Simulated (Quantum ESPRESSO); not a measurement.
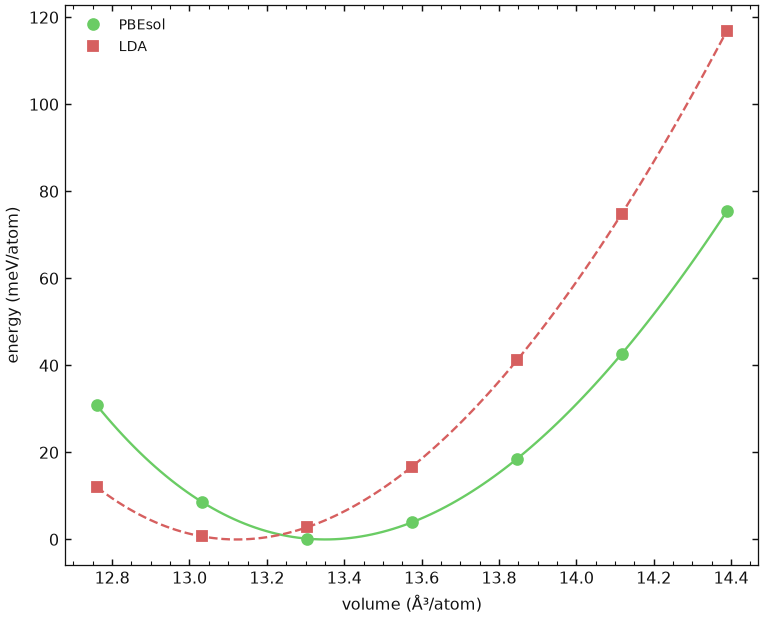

Plotted: energy against volume, with one curve for each functional, for Ru (space group P6_3/mmc).

How it was computed, with Quantum ESPRESSO 7.5: plane-wave DFT, no spin polarisation; energies at scaled volumes of the given cell, shape and fractions fixed, counted from the fit's minimum, third-order Birch-Murnaghan fit. All runs: no spin polarisation.

- k mesh: 11×11×6
- occupations: Fermi–Dirac
- smearing width: 0.05 eV

Settings that differ: PBEsol: density cutoff 4570 eV, wave cutoff 1140 eV, potentials PseudoDojo-0.4.1-SR-PBEsol-standard; LDA: density cutoff 4790 eV, wave cutoff 1200 eV, potentials PseudoDojo-0.4.1-SR-LDA-standard.

Order the curves by fitted equilibrium volume, smallest first.

LDA 13.122, PBEsol 13.351 Å³/atom.

Order the curves by fitted bulk modulus, smallest first.

PBEsol 346.3, LDA 366.2 GPa.

Keep in mind: the atomic fractions, and in a volume scan the shape, are frozen while scaling, which makes layered, chain and framework solids too stiff.

The computed values:

PBEsol:
```tsv
volume (Å³/atom)	energy (meV/atom)
12.76	30.83
13.03	8.65
13.30	0.18
13.57	3.92
13.85	18.50
14.12	42.71
14.39	75.45
```

LDA:
```tsv
volume (Å³/atom)	energy (meV/atom)
12.76	12
13.03	1
13.30	3
13.57	17
13.85	41
14.12	75
14.39	117
```

Wall time of the runs with 2 atoms in the input: PBEsol single point (7 runs), 40 to 43 s each; LDA single point (7 runs), 40 to 44 s each; PBEsol equation of state, 4.8 min; LDA equation of state, 4.9 min. They ran on one thread of Arm Neoverse V1. Launch command: `OMP_NUM_THREADS=1 pw.x -in pw.in > pw.out`. The times give a sense of scale, and aren't a controlled comparison. The hosts were shared, so the times are rough.
